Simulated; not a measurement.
# Two runs on TiO2

System: TiO2 (Pbcn, 12 atoms in the cell).
Method of run A: Kohn-Sham DFT of a periodic cell, PBE, built-in PAW, no spin polarisation.

The structure derives from a Materials Project entry. Text and figures count atoms from 1; the logs count them from 0 in places.

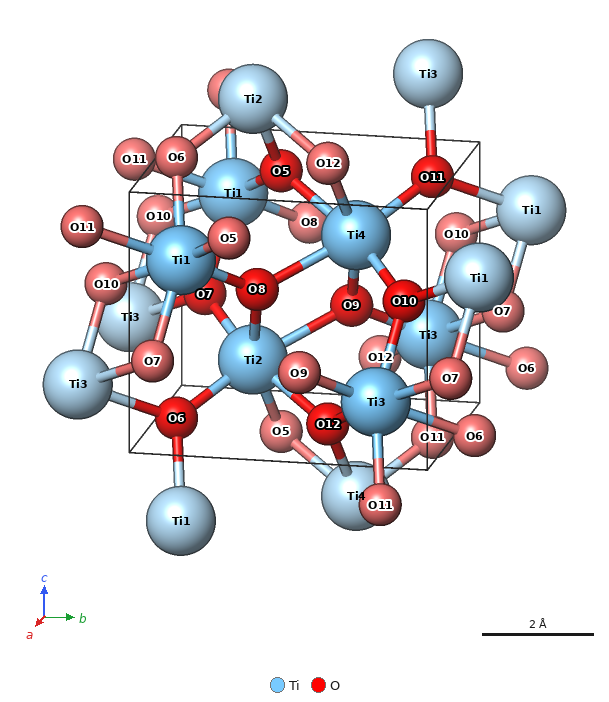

**Figure 1.** The structure (ball-and-stick view of the cell of the calculation, seen slightly off an axis; neighbours outside the cell are drawn fainter; atoms are numbered from 1 in the order of the input). Near neighbours in the crystal (not all of them lie inside the picture): Ti has 6 O at 1.88 to 2.09 Å; O has 3 Ti at 1.88 to 2.09 Å.

## Input file, run A
```yaml
crystal:
  lattice:
    - [4.54534955, 0.0, 0.0]
    - [0.0, 5.51961944, 0.0]
    - [0.0, 0.0, 4.90919686]
  atoms:
    - { symbol: Ti, position: [0.0, 0.17299093, 0.75] }
    - { symbol: Ti, position: [0.5, 0.32700907, 0.25] }
    - { symbol: Ti, position: [0.0, 0.82700907, 0.25] }
    - { symbol: Ti, position: [0.5, 0.67299093, 0.75] }
    - { symbol: O, position: [0.27145062, 0.38172464, 0.91864908] }
    - { symbol: O, position: [0.77145062, 0.11827536, 0.08135092] }
    - { symbol: O, position: [0.22854938, 0.11827536, 0.41864908] }
    - { symbol: O, position: [0.72854938, 0.38172464, 0.58135092] }
    - { symbol: O, position: [0.27145062, 0.61827536, 0.41864908] }
    - { symbol: O, position: [0.77145062, 0.88172464, 0.58135092] }
    - { symbol: O, position: [0.22854938, 0.88172464, 0.91864908] }
    - { symbol: O, position: [0.72854938, 0.61827536, 0.08135092] }
hamiltonian:
  xc: pbe
  pseudopotentials: { kind: paw }
kpoints:
  mp_grid: { grid: [6, 5, 6] }
scf:
  occupations: { method: fermi_dirac, width: 0.05 }
output:
  forces: true
  stress: true
  eigenvalues: true
```

Launched with:
```bash
dft run input.yaml --threads 4 --pin off --max-ram 11264MiB --backend cpu --events-out ev --progress --plain --runs-dir out
```

Hardware: 4 threads of Arm Neoverse V1, 24 GiB of memory available, shared host.

## Output, shortened to warnings, some set-up lines, iterations and results (run A)
```
Basis set: ecut = 420 eV, 2417 PW (Γ), exchange–correlation on 64×80×72 points (8 copies of the dense FFT grid, shifted against one another)
Symmetry: 8 space group operations
k-points: 48 of 180
Initial density: superposition of atomic densities (neutral atoms: chi_scale 0, normalization atom), corrected by the library's trained network
[...]
SCF iter   1: F=—  HF=-14554.634230 eV  |F-HF|=—  |Δ(HF+E_count)|=         —  Δρ=3.89e-3  dr2=6.26e-3  ethr=1.77e-3  ⟨swp⟩=5.0  Hψ=10979  notcnv=0
SCF iter   2: F=—  HF=-14554.635446 eV  |F-HF|=—  |Δ(HF+E_count)|=   1.22e-3  Δρ=2.10e-3  dr2=2.02e-3  ethr=6.52e-6  ⟨swp⟩=3.0  Hψ=5742  notcnv=0  defer=1
SCF iter   3: F=—  HF=-14554.636062 eV  |F-HF|=—  |Δ(HF+E_count)|=   6.15e-4  Δρ=1.11e-3  dr2=6.97e-4  ethr=2.10e-6  ⟨swp⟩=2.0  Hψ=3804  notcnv=0  defer=1
SCF iter   4: F=—  HF=-14554.636284 eV  |F-HF|=—  |Δ(HF+E_count)|=   2.22e-4  Δρ=1.48e-4  dr2=1.31e-5  ethr=7.26e-7  ⟨swp⟩=2.0  Hψ=3726  notcnv=0  defer=1
SCF iter   5: F=—  HF=-14554.636074 eV  |F-HF|=—  |Δ(HF+E_count)|=   2.10e-4  Δρ=3.95e-5  dr2=1.27e-6  ethr=1.36e-8  ⟨swp⟩=2.0  Hψ=4594  notcnv=0  defer=1
SCF iter   6: F=-14554.636075 eV  HF=-14554.636075 eV  |F-HF|=5.42e-8  |Δ(HF+E_count)|=   6.83e-7  Δρ=9.11e-6  dr2=8.91e-8  ethr=1.04e-10  ⟨swp⟩=6.6  Hψ=12244  notcnv=0
SCF 1 converged in 6 iterations: F = -14554.636075 eV  dr2 = 8.91e-8
SCF converged after 6 iterations
Free energy (F): -14554.636075 eV
Harris-Foulkes:  -14554.636075 eV  (|F-HF|=5.42e-8)
Internal energy: -14554.636075 eV  (E = F + TS)
E sigma→0 (E₀):  -14554.636075 eV
Fermi energy:    10.271435 eV
--- Per-component energies (eV) ---
  E_band       = -754.769340
  E_kinetic    = 2494.243903
  E_local      = -5989.685470  (includes V_loc(G=0)·N_el)
  E_nonlocal   = 393.820382
  E_hartree    = 2273.573864
  E_xc         = -985.578563
  E_vxc        = -1248.248621  (∫ρ·V_xc dr)
  E_paw        = -5444.349109  (= ΣΔE_a)
  E_vpaw       = -952.062268  (= ΣTr[D̂ρ^β])
  E_aug_tail   = 0.020104  (compensation charges beyond the density's cutoff)
  E_ewald      = -7296.681186
  E_smearing   = -0.000000  (= −TS)
  E_closure    = -0.000000  (closes the sum)
  Σ components = -14554.636075   (vs F -14554.636075, Δ=0.00e0)
--- Forces (eV/Å), atoms counted from 1 ---
  atom   1  Ti     0.00000000     0.11564878     0.00000000
  atom   2  Ti     0.00000000    -0.11564878     0.00000000
  atom   3  Ti     0.00000000    -0.11564878    -0.00000000
  atom   4  Ti     0.00000000     0.11564878     0.00000000
  atom   5  O     -0.05317706    -0.03795610    -0.00364708
  atom   6  O     -0.05317706     0.03795610     0.00364708
  atom   7  O      0.05317706     0.03795610    -0.00364708
  atom   8  O      0.05317706    -0.03795610     0.00364708
  atom   9  O     -0.05317706     0.03795610    -0.00364708
  atom  10  O     -0.05317706    -0.03795610     0.00364708
  atom  11  O      0.05317706    -0.03795610    -0.00364708
  atom  12  O      0.05317706     0.03795610     0.00364708
  max |Σ_I F_I| component: 2.08e-17 eV/Å
--- Stress (GPa, compression-positive) ---
        4.099439       0.000000       0.000000
        0.000000       4.154839       0.000000
        0.000000       0.000000       3.981402
  P = ⅓ Tr σ = 4.0786 GPa (40.786 kbar)
```

The input of run B differs as follows (lines with − go, lines with + come):
```diff
-  mp_grid: { grid: [6, 5, 6] }
+  mp_grid: { grid: [2, 2, 2] }
+  write_density: true
+  write_potential: true
+  elf: true
+  volumetric_format: npy
```

Predict how the results change.

The free energy of run B is 3.7 meV per atom higher, which measures how much it depends on this numerical setting. The largest force goes from 0.116 to 0.174 eV/Å. The number of SCF iterations is the same. The irreducible k-points go from 48 to 8.

## Output, shortened to warnings, some set-up lines, iterations and results (run B)
```
Basis set: ecut = 420 eV, 2417 PW (Γ), exchange–correlation on 64×80×72 points (8 copies of the dense FFT grid, shifted against one another)
Symmetry: 8 space group operations
k-points: 8
Initial density: superposition of atomic densities (neutral atoms: chi_scale 0, normalization atom), corrected by the library's trained network
[...]
SCF iter   1: F=—  HF=-14554.589273 eV  |F-HF|=—  |Δ(HF+E_count)|=         —  Δρ=3.71e-3  dr2=4.46e-3  ethr=1.77e-3  ⟨swp⟩=5.0  Hψ=1815  notcnv=0
SCF iter   2: F=—  HF=-14554.590714 eV  |F-HF|=—  |Δ(HF+E_count)|=   1.44e-3  Δρ=1.98e-3  dr2=1.41e-3  ethr=4.65e-6  ⟨swp⟩=2.4  Hψ=865  notcnv=0  defer=1
SCF iter   3: F=—  HF=-14554.591557 eV  |F-HF|=—  |Δ(HF+E_count)|=   8.43e-4  Δρ=9.43e-4  dr2=5.96e-4  ethr=1.47e-6  ⟨swp⟩=2.1  Hψ=672  notcnv=0  defer=1
SCF iter   4: F=—  HF=-14554.591685 eV  |F-HF|=—  |Δ(HF+E_count)|=   1.27e-4  Δρ=1.22e-4  dr2=1.06e-5  ethr=6.21e-7  ⟨swp⟩=2.0  Hψ=612  notcnv=0  defer=1
SCF iter   5: F=—  HF=-14554.591474 eV  |F-HF|=—  |Δ(HF+E_count)|=   2.10e-4  Δρ=3.37e-5  dr2=9.58e-7  ethr=1.10e-8  ⟨swp⟩=2.0  Hψ=692  notcnv=0  defer=1
SCF iter   6: F=-14554.591475 eV  HF=-14554.591475 eV  |F-HF|=4.15e-8  |Δ(HF+E_count)|=   9.08e-7  Δρ=7.65e-6  dr2=8.47e-8  ethr=1.04e-10  ⟨swp⟩=10.0  Hψ=3250  notcnv=0
SCF 1 converged in 6 iterations: F = -14554.591475 eV  dr2 = 8.47e-8
SCF converged after 6 iterations
Free energy (F): -14554.591475 eV
Harris-Foulkes:  -14554.591475 eV  (|F-HF|=4.15e-8)
Internal energy: -14554.591475 eV  (E = F + TS)
E sigma→0 (E₀):  -14554.591475 eV
Fermi energy:    10.290439 eV
--- Per-component energies (eV) ---
  E_band       = -754.484392
  E_kinetic    = 2494.456286
  E_local      = -5990.068652  (includes V_loc(G=0)·N_el)
  E_nonlocal   = 393.845590
  E_hartree    = 2273.827160
  E_xc         = -985.601280
  E_vxc        = -1248.275541  (∫ρ·V_xc dr)
  E_paw        = -5444.389504  (= ΣΔE_a)
  E_vpaw       = -952.104897  (= ΣTr[D̂ρ^β])
  E_aug_tail   = 0.020111  (compensation charges beyond the density's cutoff)
  E_ewald      = -7296.681186
  E_smearing   = -0.000000  (= −TS)
  E_closure    = 0.000000  (closes the sum)
  Σ components = -14554.591475   (vs F -14554.591475, Δ=0.00e0)
--- Forces (eV/Å), atoms counted from 1 ---
  atom   1  Ti     0.00000000     0.17447280    -0.00000000
  atom   2  Ti     0.00000000    -0.17447280     0.00000000
  atom   3  Ti    -0.00000000    -0.17447280    -0.00000000
  atom   4  Ti    -0.00000000     0.17447280     0.00000000
  atom   5  O     -0.04558422    -0.05401477    -0.00894686
  atom   6  O     -0.04558422     0.05401477     0.00894686
  atom   7  O      0.04558422     0.05401477    -0.00894686
  atom   8  O      0.04558422    -0.05401477     0.00894686
  atom   9  O     -0.04558422     0.05401477    -0.00894686
  atom  10  O     -0.04558422    -0.05401477     0.00894686
  atom  11  O      0.04558422    -0.05401477    -0.00894686
  atom  12  O      0.04558422     0.05401477     0.00894686
  max |Σ_I F_I| component: 4.86e-17 eV/Å
--- Stress (GPa, compression-positive) ---
        4.095041       0.000000       0.000000
        0.000000       4.574086       0.000000
        0.000000       0.000000       3.879393
  P = ⅓ Tr σ = 4.1828 GPa (41.828 kbar)
```

## The two runs side by side

```tsv
quantity	run A	run B
outcome	converged	converged
free energy per atom (eV)	−1212.8863	−1212.8826
gap on the mesh (eV)	2.62	2.61
pressure (GPa)	4.08	4.18
largest force (eV/Å)	0.116	0.174
SCF iterations	6	6
irreducible k-points	48	8
plane waves at Γ	2417	2417
wall time (shared host)	5.6 s	1.3 s
```

For run B: The k-point mesh may be coarse for a cell of this size, so the results may not be converged.
